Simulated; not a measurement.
Run report: EuZnGe, single-point calculation

EuZnGe (P6₃/mmc, 6 atoms in the cell), computed with DFT PBE+U, spin-orbit coupling, plane waves, PAW, Ueff = 6 eV on Eu f.

The structure derives from a Materials Project entry. The run did not end well. It belongs to a series of runs on one base structure; here: coarse mesh, to find the state of the open shells. Figures and captions count atoms from 1; the log counts them from 0 in places.

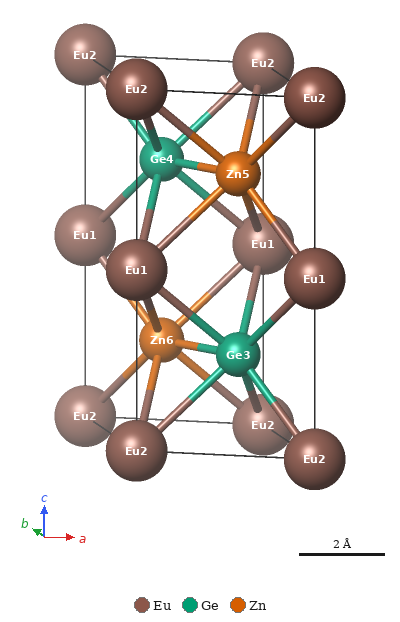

**Figure 1.** The input geometry (ball-and-stick view of the cell of the calculation, seen slightly off an axis; atoms are numbered from 1 in the order of the input). An atom can appear more than once, as a periodic image.

Input file:
```yaml
crystal:
  lattice:
    - [4.3589932557, 0.0, 0.0]
    - [-2.1794966279, 3.7749988944, 0.0]
    - [0.0, 0.0, 8.7694069604]
  atoms:
    - { symbol: Eu, position: [0.0, 0.0, 0.5], spin: 7.0, spin_axis: [1.0, 1.0, 1.0] }
    - { symbol: Eu, position: [0.0, 0.0, 0.0], spin: 7.0, spin_axis: [1.0, 1.0, 1.0] }
    - { symbol: Ge, position: [0.6666666667, 0.3333333333, 0.25] }
    - { symbol: Ge, position: [0.3333333333, 0.6666666667, 0.75] }
    - { symbol: Zn, position: [0.6666666667, 0.3333333333, 0.75] }
    - { symbol: Zn, position: [0.3333333333, 0.6666666667, 0.25] }
basis:
  ecutwfc: 420
  ecutrho_ratio: 4
kpoints:
  mp_grid: { grid: [4, 4, 2] }
hamiltonian:
  xc: pbe
  hubbard: { sites: [{ species: Eu, l: f, u_eff: 6.0 }] }
scf:
  occupations: { method: gaussian, width: 0.05 }
output:
  forces: true
  stress: true
  eigenvalues: true
  populations: true
  hubbard: { sites: [{ species: Eu, l: f }] }
magnetization:
  noncollinear: true
  spin_orbit: true
```

Hardware: 4 threads of Arm Neoverse V2, 24 GiB of memory available, shared host.

Run as:
```bash
dft run input.yaml --threads 4 --pin off --max-ram 7168MiB --backend cpu --events-out ev --progress --plain --runs-dir out
```

The program's output:
```
Warning: output.stress: scf.convergence.dr2_threshold = 1e-7 eV (the SCF's general default) is looser than the 6e-10 eV advised for a printed stress (1e-10 eV for each atom of the cell: 6). What an SCF threshold leaves in a stress goes as its square root, and in the free energy as the threshold itself, and one threshold admits the most on a small cell: of the crystals measured, under no hybrid functional and no lock of the moments, on runs that ended without the residual-converged pass, on stresses that held no estimate of that error, the worst erred by over 100 MPa in a component at 1e-7 eV an atom and by under 5 at 1e-10. Set scf.convergence.dr2_threshold to 6e-10 eV or tighter. The threshold is an SCF's pass mark: one that does not reach it within its budget of iterations ends unconverged, or closes short of it on a stop that the run arms, and scf.convergence.dr2_threshold's page says what that costs each kind of run
Eu: projections on atomic orbitals take those of the free atom [Kr 4d10] 4f7 5s2 5p6 5d0 6s2, of charge +0.00 (hamiltonian.pseudopotentials.projection_atoms); the dataset's partial waves leave at most 9.9e-4 of an orbital's norm unspanned inside its sphere
Ge: projections on atomic orbitals take those of the free atom [Ar] 3d10 4s2 4p2, of charge +0.00 (hamiltonian.pseudopotentials.projection_atoms); the dataset's partial waves leave at most 2.0e-9 of an orbital's norm unspanned inside its sphere
Zn: projections on atomic orbitals take those of the free atom [Ar] 3d10 4s2, of charge +0.00 (hamiltonian.pseudopotentials.projection_atoms); the dataset's partial waves leave at most 4.3e-10 of an orbital's norm unspanned inside its sphere
band count auto-derived: 112, from the close of a first SCF at 104 (N_el = 86.0; filled up to band 86; 104 by the electrons, moments and atoms)
Engine: dft, aarch64-unknown-linux-gnu
Pseudopotentials: kind: paw_fr
Pseudopotential: Eu, paw_fr, valence charge 17, recommended cutoff 420 eV (normal), Eu.paw#standard-fr
Pseudopotential: Ge, paw_fr, valence charge 14, recommended cutoff 420 eV (normal), Ge.paw#standard-fr
Pseudopotential: Zn, paw_fr, valence charge 12, recommended cutoff 420 eV (normal), Zn.paw#standard-fr
Functional definition: PBE
  parameter kappa = 0.804
  parameter beta = 0.06672455060314922
  exchange = pbe_x(kappa = kappa, mu = beta*pi^2/3)
  correlation = pbe_c(beta = beta)
Crystal: 6 atoms, lattice volume = 144.302 Å³
Basis set: ecut = 420 eV, 2843 PW (Γ), exchange–correlation on 60×60×120 points (8 copies of the dense FFT grid, shifted against one another)
Bands: 104, of which v1, the nominal top of the filled ones, is band 86 counted from 1 (85 counted from 0)
Symmetry: 2 space group operations
Magnetic group: BNS 2.4 (UNI 4), of the structure as read, at distance tolerance 5.2e-5 Å
k-points: 20 of 32
Projection manifold: j_resolved (fully-relativistic pseudo-atomic orbitals)
Non-local potential: Eu, projectors of the file, l = 0: 3, l = 1: 4, l = 2: 4, l = 3: 6
Non-local potential: Ge, projectors of the file, l = 0: 2, l = 1: 4, l = 2: 6, l = 3: 2
Non-local potential: Zn, projectors of the file, l = 0: 2, l = 1: 4, l = 2: 6, l = 3: 2
PAW form: soft (Blöchl's): semilocal exchange-correlation on the pseudo side does not see the compensation charge
PAW one-centre angular grid: Eu, 590 points (default); XC on 64 Gauss nodes
PAW one-centre angular grid: Ge, 590 points (default); XC on 64 Gauss nodes
PAW one-centre angular grid: Zn, 590 points (default); XC on 64 Gauss nodes
Initial density: superposition of atomic densities (chi_scale 0.1, normalization cell)
Starting moments: Σ|m| = 14 μB on 2 of 6 sites
Initial wavefunctions: pseudopotential atomic-orbital guess
Functional: x = pbe(κ = 0.804, μ = 0.2195149727645171), c = pbe(β = 0.06672455060314922)
SCF iter   1: F=—  HF=-32779.527547 eV  |F-HF|=—  |Δ(HF+E_count)|=         —  Δρ=2.42e-1  dr2=8.22e0  dr2_m=5.82e1  ethr=3.10e-3  |M|=1.45e1 ∫|m|=1.49e1 μB  |m|>n=0.0e0 m-floor=0.0e0 τ_xc=3.6e-15 mc-row=0.0e0  β_m=1.00  ⟨swp⟩=8.1  Hψ=10918  notcnv=0  defer=18
preconditioner: auto → Resta (q_TF=auto, 2.503 Å⁻¹)  ε∞=4.9  [insulator: Δε(μ)=0.071 eV  Ē_g=14.115 eV  σ=0.050 eV  W_gap=0.68  n_scr=36 (ndim 8)  ℏωp=28.0 eV  f_vac=0.000  D(μ)=2.10/eV (n_scr^D=4)  ε∞_Penn≈4.9]
spin=Noncollinear: Resta preconditioning applied to the charge; magnetization (m_x, m_y, m_z) channels mix plain (no charge-response kernel on spin).
SCF iter   2: F=—  HF=-32766.128725 eV  |F-HF|=—  |Δ(HF+E_count)|=    1.34e1  Δρ=3.33e-2  dr2=1.74e0  dr2_m=1.00e0  ethr=3.10e-3  |M|=1.42e1 ∫|m|=1.45e1 μB  |m|>n=1.9e-3 m-floor=1.9e-3 τ_xc=4.7e-4 mc-row=1.9e-3  β_m=1.00  ⟨swp⟩=3.8  Hψ=6082  notcnv=0  defer=247
preconditioner: auto → Kerker (q_TF=auto, 2.503 Å⁻¹)  [metal: Δε(μ)=0.041 eV  Ē_g=14.315 eV  σ=0.050 eV  W_gap=0.39  n_scr=36 (ndim 8)  ℏωp=28.0 eV  f_vac=0.000  D(μ)=2.28/eV (n_scr^D=10)]
spin=Noncollinear: Kerker preconditioning applied to the charge; magnetization (m_x, m_y, m_z) channels mix plain (no charge-response kernel on spin).
SCF iter   3: F=—  HF=-32771.024765 eV  |F-HF|=—  |Δ(HF+E_count)|=    4.90e0  Δρ=1.65e-2  dr2=4.72e-1  dr2_m=1.98e-2  ethr=2.03e-3  |M|=1.42e1 ∫|m|=1.44e1 μB  |m|>n=1.3e-3 m-floor=1.3e-3 τ_xc=6.9e-4 mc-row=1.3e-3  β_m=1.00  ⟨swp⟩=3.1  Hψ=3870  notcnv=0  defer=239
SCF iter   4: F=—  HF=-32776.024867 eV  |F-HF|=—  |Δ(HF+E_count)|=    5.00e0  Δρ=6.62e-3  dr2=5.27e-2  dr2_m=3.21e-2  ethr=5.49e-4  |M|=1.41e1 ∫|m|=1.44e1 μB  |m|>n=6.1e-4 m-floor=6.1e-4 τ_xc=9.0e-4 mc-row=6.1e-4  β_m=0.30  ⟨swp⟩=4.5  Hψ=4446  notcnv=0  defer=232
SCF iter   5: F=—  HF=-32779.681259 eV  |F-HF|=—  |Δ(HF+E_count)|=    3.66e0  Δρ=4.70e-3  dr2=2.86e-2  dr2_m=1.45e-2  ethr=6.13e-5  |M|=1.42e1 ∫|m|=1.44e1 μB  |m|>n=4.2e-5 m-floor=4.2e-5 τ_xc=1.1e-3 mc-row=4.2e-5  β_m=1.00  ⟨swp⟩=3.1  Hψ=4894  notcnv=0  defer=230
SCF iter   6: F=—  HF=-32781.157681 eV  |F-HF|=—  |Δ(HF+E_count)|=    1.48e0  Δρ=3.43e-3  dr2=1.54e-2  dr2_m=2.44e-3  ethr=3.33e-5  |M|=1.42e1 ∫|m|=1.44e1 μB  |m|>n=0.0e0 m-floor=0.0e0 τ_xc=1.1e-3 mc-row=0.0e0  β_m=1.00  ⟨swp⟩=2.1  Hψ=4192  notcnv=0  defer=230
SCF iter   7: F=—  HF=-32782.000298 eV  |F-HF|=—  |Δ(HF+E_count)|=   8.43e-1  Δρ=1.16e-2  dr2=1.56e-1  dr2_m=3.73e-2  ethr=1.79e-5  |M|=1.41e1 ∫|m|=1.44e1 μB  |m|>n=0.0e0 m-floor=0.0e0 τ_xc=1.1e-3 mc-row=0.0e0  β_m=0.30  ⟨swp⟩=3.3  Hψ=4397  notcnv=0  defer=230
SCF iter   8: F=—  HF=-32782.221145 eV  |F-HF|=—  |Δ(HF+E_count)|=   2.21e-1  Δρ=1.03e-3  dr2=5.38e-4  dr2_m=1.04e-3  ethr=1.79e-5  |M|=1.42e1 ∫|m|=1.44e1 μB  |m|>n=0.0e0 m-floor=0.0e0 τ_xc=1.2e-3 mc-row=0.0e0  β_m=1.00  ⟨swp⟩=3.2  Hψ=4925  notcnv=0  defer=230
SCF iter   9: F=—  HF=-32782.372231 eV  |F-HF|=—  |Δ(HF+E_count)|=   1.51e-1  Δρ=7.34e-4  dr2=2.51e-4  dr2_m=2.22e-4  ethr=6.26e-7  |M|=1.42e1 ∫|m|=1.44e1 μB  |m|>n=0.0e0 m-floor=0.0e0 τ_xc=1.2e-3 mc-row=0.0e0  β_m=1.00  ⟨swp⟩=3.0  Hψ=4601  notcnv=0  defer=230
SCF iter  10: F=—  HF=-32782.442236 eV  |F-HF|=—  |Δ(HF+E_count)|=   7.00e-2  Δρ=3.06e-4  dr2=6.89e-5  dr2_m=9.25e-5  ethr=2.91e-7  |M|=1.42e1 ∫|m|=1.44e1 μB  |m|>n=0.0e0 m-floor=0.0e0 τ_xc=1.2e-3 mc-row=0.0e0  β_m=0.30  ⟨swp⟩=3.0  Hψ=4669  notcnv=0  defer=230
Mixer restart at iter 10: flushing history
spin-set hold released at iteration 10 (site moments contracting): the magnetisation degrees of freedom join the quasi-Newton model from the next iteration; the mixer history was flushed
SCF iter  11: F=—  HF=-32782.475772 eV  |F-HF|=—  |Δ(HF+E_count)|=   3.35e-2  Δρ=3.54e-4  dr2=1.41e-4  dr2_m=1.24e-4  ethr=8.01e-8  |M|=1.42e1 ∫|m|=1.44e1 μB  |m|>n=0.0e0 m-floor=0.0e0 τ_xc=1.2e-3 mc-row=0.0e0  β_m=0.65  ⟨swp⟩=3.0  Hψ=5196  notcnv=0  defer=230
SCF iter  12: F=—  HF=-32782.511379 eV  |F-HF|=—  |Δ(HF+E_count)|=   3.56e-2  Δρ=7.16e-4  dr2=3.85e-4  dr2_m=5.04e-4  ethr=8.01e-8  |M|=1.42e1 ∫|m|=1.44e1 μB  |m|>n=0.0e0 m-floor=0.0e0 τ_xc=1.2e-3 mc-row=0.0e0  β_m=0.64  ⟨swp⟩=3.5  Hψ=5470  notcnv=0  defer=230
SCF iter  13: F=—  HF=-32782.511379 eV  |F-HF|=—  |Δ(HF+E_count)|=   5.31e-7  Δρ=2.52e-4  dr2=1.16e-5  dr2_m=6.16e-5  ethr=8.01e-8  |M|=1.42e1 ∫|m|=1.44e1 μB  |m|>n=0.0e0 m-floor=0.0e0 τ_xc=1.2e-3 mc-row=0.0e0  β_m=0.82  ⟨swp⟩=3.0  Hψ=3988  notcnv=0  defer=230
SCF iter  14: F=—  HF=-32782.511777 eV  |F-HF|=—  |Δ(HF+E_count)|=         —  Δρ=1.07e-4  dr2=6.40e-6  dr2_m=8.97e-6  ethr=1.35e-8  |M|=1.42e1 ∫|m|=1.44e1 μB  |m|>n=0.0e0 m-floor=0.0e0 τ_xc=1.3e-3 mc-row=0.0e0  β_m=0.82  ⟨swp⟩=6.2  Hψ=7891  notcnv=0  defer=230
SCF iter  15: F=—  HF=-32782.511933 eV  |F-HF|=—  |Δ(HF+E_count)|=   1.56e-4  Δρ=6.40e-5  dr2=3.69e-6  dr2_m=3.58e-6  ethr=7.44e-9  |M|=1.42e1 ∫|m|=1.44e1 μB  |m|>n=0.0e0 m-floor=0.0e0 τ_xc=1.4e-3 mc-row=0.0e0  β_m=0.91  ⟨swp⟩=5.1  Hψ=6877  notcnv=0  defer=230
SCF iter  16: F=—  HF=-32782.511986 eV  |F-HF|=—  |Δ(HF+E_count)|=   5.32e-5  Δρ=1.42e-4  dr2=1.53e-5  dr2_m=3.35e-7  ethr=4.29e-9  |M|=1.42e1 ∫|m|=1.44e1 μB  |m|>n=0.0e0 m-floor=0.0e0 τ_xc=1.4e-3 mc-row=0.0e0  β_m=0.70  ⟨swp⟩=4.2  Hψ=5283  notcnv=0  defer=230
SCF iter  17: F=—  HF=-32782.511978 eV  |F-HF|=—  |Δ(HF+E_count)|=   8.85e-6  Δρ=1.78e-5  dr2=2.38e-7  dr2_m=3.12e-7  ethr=4.29e-9  |M|=1.42e1 ∫|m|=1.44e1 μB  |m|>n=0.0e0 m-floor=0.0e0 τ_xc=1.4e-3 mc-row=0.0e0  β_m=0.85  ⟨swp⟩=3.1  Hψ=4435  notcnv=0  defer=230
SCF iter  18: F=—  HF=-32782.511980 eV  |F-HF|=—  |Δ(HF+E_count)|=   2.52e-6  Δρ=7.33e-6  dr2=4.47e-9  dr2_m=4.10e-8  ethr=1.16e-10  |M|=1.42e1 ∫|m|=1.44e1 μB  |m|>n=0.0e0 m-floor=0.0e0 τ_xc=1.5e-3 mc-row=0.0e0  β_m=0.92  ⟨swp⟩=30.9  Hψ=24548  notcnv=0
SCF iter  19: F=—  HF=-32782.511982 eV  |F-HF|=—  |Δ(HF+E_count)|=   1.56e-6  Δρ=2.96e-6  dr2=3.08e-9  dr2_m=6.75e-9  ethr=5.20e-12  |M|=1.42e1 ∫|m|=1.44e1 μB  |m|>n=0.0e0 m-floor=0.0e0 τ_xc=1.5e-3 mc-row=0.0e0  β_m=0.96  ⟨swp⟩=14.7  Hψ=14629  notcnv=0
SCF iter  20: F=—  HF=-32782.511982 eV  |F-HF|=—  |Δ(HF+E_count)|=   5.03e-7  Δρ=2.00e-6  dr2=3.51e-9  dr2_m=3.91e-9  ethr=3.58e-12  |M|=1.42e1 ∫|m|=1.44e1 μB  |m|>n=0.0e0 m-floor=0.0e0 τ_xc=1.5e-3 mc-row=0.0e0  β_m=0.98  ⟨swp⟩=12.6  Hψ=13092  notcnv=0
SCF iter  21: F=—  HF=-32782.511982 eV  |F-HF|=—  |Δ(HF+E_count)|=   2.65e-7  Δρ=2.28e-6  dr2=9.86e-10  dr2_m=3.44e-9  ethr=3.58e-12  |M|=1.42e1 ∫|m|=1.44e1 μB  |m|>n=0.0e0 m-floor=0.0e0 τ_xc=1.5e-3 mc-row=0.0e0  β_m=0.99  ⟨swp⟩=5.3  Hψ=12604  notcnv=0
SCF iter  22: F=—  HF=-32782.511983 eV  |F-HF|=—  |Δ(HF+E_count)|=   5.91e-7  Δρ=2.56e-6  dr2=1.22e-9  dr2_m=3.02e-9  ethr=1.15e-12  |M|=1.42e1 ∫|m|=1.44e1 μB  |m|>n=0.0e0 m-floor=0.0e0 τ_xc=1.5e-3 mc-row=0.0e0  β_m=1.00  ⟨swp⟩=6.3  Hψ=14835  notcnv=0
SCF iter  23: F=—  HF=-32782.511984 eV  |F-HF|=—  |Δ(HF+E_count)|=   5.96e-7  Δρ=2.39e-6  dr2=1.40e-10  dr2_m=2.94e-9  ethr=1.15e-12  |M|=1.42e1 ∫|m|=1.44e1 μB  |m|>n=0.0e0 m-floor=0.0e0 τ_xc=1.5e-3 mc-row=0.0e0  β_m=1.00  ⟨swp⟩=6.2  Hψ=15147  notcnv=0
SCF iter  24: F=—  HF=-32782.511984 eV  |F-HF|=—  |Δ(HF+E_count)|=   4.68e-7  Δρ=2.36e-6  dr2=3.22e-10  dr2_m=2.96e-9  ethr=1.00e-12  |M|=1.42e1 ∫|m|=1.44e1 μB  |m|>n=0.0e0 m-floor=0.0e0 τ_xc=1.5e-3 mc-row=0.0e0  β_m=1.00  ⟨swp⟩=6.0  Hψ=14225  notcnv=0
SCF iter  25: F=—  HF=-32782.511988 eV  |F-HF|=—  |Δ(HF+E_count)|=   3.51e-6  Δρ=2.56e-6  dr2=9.45e-10  dr2_m=2.72e-9  ethr=1.00e-12  |M|=1.42e1 ∫|m|=1.44e1 μB  |m|>n=0.0e0 m-floor=0.0e0 τ_xc=1.5e-3 mc-row=0.0e0  β_m=1.00  ⟨swp⟩=8.6  Hψ=17610  notcnv=0
SCF iter  26: F=—  HF=-32782.511989 eV  |F-HF|=—  |Δ(HF+E_count)|=   9.40e-7  Δρ=2.38e-6  dr2=6.10e-10  dr2_m=2.62e-9  ethr=1.00e-12  |M|=1.42e1 ∫|m|=1.44e1 μB  |m|>n=0.0e0 m-floor=0.0e0 τ_xc=1.5e-3 mc-row=0.0e0  β_m=1.00  ⟨swp⟩=6.7  Hψ=15195  notcnv=0
SCF iter  27: F=—  HF=-32782.511995 eV  |F-HF|=—  |Δ(HF+E_count)|=   6.05e-6  Δρ=2.14e-6  dr2=1.18e-9  dr2_m=2.51e-9  ethr=1.00e-12  |M|=1.42e1 ∫|m|=1.44e1 μB  |m|>n=0.0e0 m-floor=0.0e0 τ_xc=1.5e-3 mc-row=0.0e0  β_m=0.77  ⟨swp⟩=9.9  Hψ=18762  notcnv=0
Mixer restart at iter 27: flushing history
SCF iter  28: F=—  HF=-32782.511599 eV  |F-HF|=—  |Δ(HF+E_count)|=         —  Δρ=6.91e-5  dr2=2.43e-8  dr2_m=2.72e-6  ethr=1.00e-12  |M|=1.42e1 ∫|m|=1.44e1 μB  |m|>n=0.0e0 m-floor=0.0e0 τ_xc=1.5e-3 mc-row=0.0e0  β_m=1.00  ⟨swp⟩=12.0  Hψ=14318  notcnv=0
SCF iter  29: F=—  HF=-32782.511849 eV  |F-HF|=—  |Δ(HF+E_count)|=   2.50e-4  Δρ=4.88e-5  dr2=6.81e-9  dr2_m=1.36e-6  ethr=1.00e-12  |M|=1.42e1 ∫|m|=1.44e1 μB  |m|>n=0.0e0 m-floor=0.0e0 τ_xc=1.5e-3 mc-row=0.0e0  β_m=0.84  ⟨swp⟩=19.2  Hψ=15075  notcnv=0
SCF iter  30: F=—  HF=-32782.511960 eV  |F-HF|=—  |Δ(HF+E_count)|=   1.11e-4  Δρ=2.27e-5  dr2=2.28e-8  dr2_m=2.46e-7  ethr=1.00e-12  |M|=1.42e1 ∫|m|=1.44e1 μB  |m|>n=0.0e0 m-floor=0.0e0 τ_xc=1.5e-3 mc-row=0.0e0  β_m=1.00  ⟨swp⟩=12.1  Hψ=12929  notcnv=0
SCF iter  31: F=—  HF=-32782.511968 eV  |F-HF|=—  |Δ(HF+E_count)|=   7.50e-6  Δρ=1.51e-5  dr2=2.56e-7  dr2_m=1.12e-7  ethr=1.00e-12  |M|=1.42e1 ∫|m|=1.44e1 μB  |m|>n=0.0e0 m-floor=0.0e0 τ_xc=1.5e-3 mc-row=0.0e0  β_m=0.88  ⟨swp⟩=10.4  Hψ=12047  notcnv=0
SCF iter  32: F=—  HF=-32782.511968 eV  |F-HF|=—  |Δ(HF+E_count)|=   5.38e-8  Δρ=7.30e-6  dr2=3.79e-8  dr2_m=2.31e-8  ethr=1.00e-12  |M|=1.42e1 ∫|m|=1.44e1 μB  |m|>n=0.0e0 m-floor=0.0e0 τ_xc=1.5e-3 mc-row=0.0e0  β_m=0.91  ⟨swp⟩=3.9  Hψ=11825  notcnv=0
Mixer restart at iter 32: flushing history
SCF iter  33: F=—  HF=-32782.510079 eV  |F-HF|=—  |Δ(HF+E_count)|=         —  Δρ=1.74e-4  dr2=1.16e-7  dr2_m=1.30e-5  ethr=1.00e-12  |M|=1.42e1 ∫|m|=1.44e1 μB  |m|>n=0.0e0 m-floor=0.0e0 τ_xc=1.5e-3 mc-row=0.0e0  β_m=0.91  ⟨swp⟩=13.5  Hψ=18198  notcnv=0
SCF iter  34: F=—  HF=-32782.511327 eV  |F-HF|=—  |Δ(HF+E_count)|=   1.25e-3  Δρ=1.22e-4  dr2=6.98e-8  dr2_m=6.64e-6  ethr=1.00e-12  |M|=1.42e1 ∫|m|=1.44e1 μB  |m|>n=0.0e0 m-floor=0.0e0 τ_xc=1.5e-3 mc-row=0.0e0  β_m=0.86  ⟨swp⟩=13.4  Hψ=18163  notcnv=0
SCF iter  35: F=—  HF=-32782.511983 eV  |F-HF|=—  |Δ(HF+E_count)|=   6.56e-4  Δρ=4.35e-5  dr2=8.97e-7  dr2_m=1.36e-6  ethr=1.00e-12  |M|=1.42e1 ∫|m|=1.44e1 μB  |m|>n=0.0e0 m-floor=0.0e0 τ_xc=1.4e-3 mc-row=0.0e0  β_m=0.98  ⟨swp⟩=13.8  Hψ=13887  notcnv=0
SCF iter  36: F=—  HF=-32782.512044 eV  |F-HF|=—  |Δ(HF+E_count)|=   6.13e-5  Δρ=4.89e-5  dr2=2.66e-6  dr2_m=8.30e-7  ethr=1.00e-12  |M|=1.42e1 ∫|m|=1.44e1 μB  |m|>n=0.0e0 m-floor=0.0e0 τ_xc=1.4e-3 mc-row=0.0e0  β_m=0.82  ⟨swp⟩=8.2  Hψ=9608  notcnv=0
SCF iter  37: F=—  HF=-32782.512045 eV  |F-HF|=—  |Δ(HF+E_count)|=   5.77e-7  Δρ=1.54e-5  dr2=2.09e-8  dr2_m=1.06e-7  ethr=1.00e-12  |M|=1.42e1 ∫|m|=1.44e1 μB  |m|>n=0.0e0 m-floor=0.0e0 τ_xc=1.4e-3 mc-row=0.0e0  β_m=0.91  ⟨swp⟩=5.2  Hψ=13723  notcnv=0
SCF iter  38: F=—  HF=-32782.512046 eV  |F-HF|=—  |Δ(HF+E_count)|=   1.03e-6  Δρ=1.57e-5  dr2=1.91e-7  dr2_m=1.35e-8  ethr=1.00e-12  |M|=1.42e1 ∫|m|=1.44e1 μB  |m|>n=0.0e0 m-floor=0.0e0 τ_xc=1.4e-3 mc-row=0.0e0  β_m=0.74  ⟨swp⟩=8.8  Hψ=11082  notcnv=0
SCF iter  39: F=—  HF=-32782.512046 eV  |F-HF|=—  |Δ(HF+E_count)|=   9.95e-8  Δρ=4.41e-6  dr2=1.07e-8  dr2_m=1.36e-8  ethr=1.00e-12  |M|=1.42e1 ∫|m|=1.44e1 μB  |m|>n=0.0e0 m-floor=0.0e0 τ_xc=1.4e-3 mc-row=0.0e0  β_m=0.87  ⟨swp⟩=3.0  Hψ=10963  notcnv=0
Mixer restart at iter 39: flushing history
SCF iter  40: F=—  HF=-32782.503969 eV  |F-HF|=—  |Δ(HF+E_count)|=         —  Δρ=3.71e-4  dr2=3.35e-7  dr2_m=5.52e-5  ethr=1.00e-12  |M|=1.42e1 ∫|m|=1.44e1 μB  |m|>n=0.0e0 m-floor=0.0e0 τ_xc=1.5e-3 mc-row=0.0e0  β_m=0.87  ⟨swp⟩=14.4  Hψ=19680  notcnv=0
SCF iter  41: F=—  HF=-32782.508931 eV  |F-HF|=—  |Δ(HF+E_count)|=   4.96e-3  Δρ=2.73e-4  dr2=5.06e-7  dr2_m=2.91e-5  ethr=1.00e-12  |M|=1.42e1 ∫|m|=1.44e1 μB  |m|>n=0.0e0 m-floor=0.0e0 τ_xc=1.4e-3 mc-row=0.0e0  β_m=0.69  ⟨swp⟩=9.4  Hψ=11353  notcnv=0  defer=228
SCF iter  42: F=—  HF=-32782.511800 eV  |F-HF|=—  |Δ(HF+E_count)|=   2.87e-3  Δρ=1.25e-4  dr2=6.12e-6  dr2_m=9.81e-6  ethr=1.00e-12  |M|=1.42e1 ∫|m|=1.44e1 μB  |m|>n=0.0e0 m-floor=0.0e0 τ_xc=1.4e-3 mc-row=0.0e0  β_m=0.97  ⟨swp⟩=9.6  Hψ=11254  notcnv=0  defer=228
```

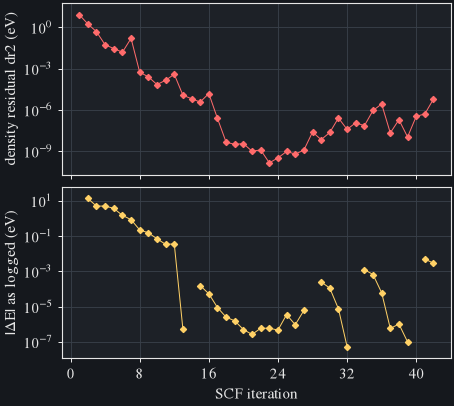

**Figure 2.** Convergence of the self-consistent field: density residual dr2 and size of the energy change against the SCF iteration. The run ended after 42 iterations.

```
Error: SIGTERM received: cancelled by the caller after 42 completed SCF iterations
```

What the run reported:

| quantity | value |
| --- | --- |
| outcome | stopped at the time limit |
| space group (tolerance 0.01 Å) | P6₃/mmc (194) |
| wall time | 4.9 min (CPU time 19 min) |
| peak memory | 2.2 GiB |

The run was cut off by its time limit, so the output is incomplete. Warnings of the run: the SCF threshold is looser than advised for the printed stress.
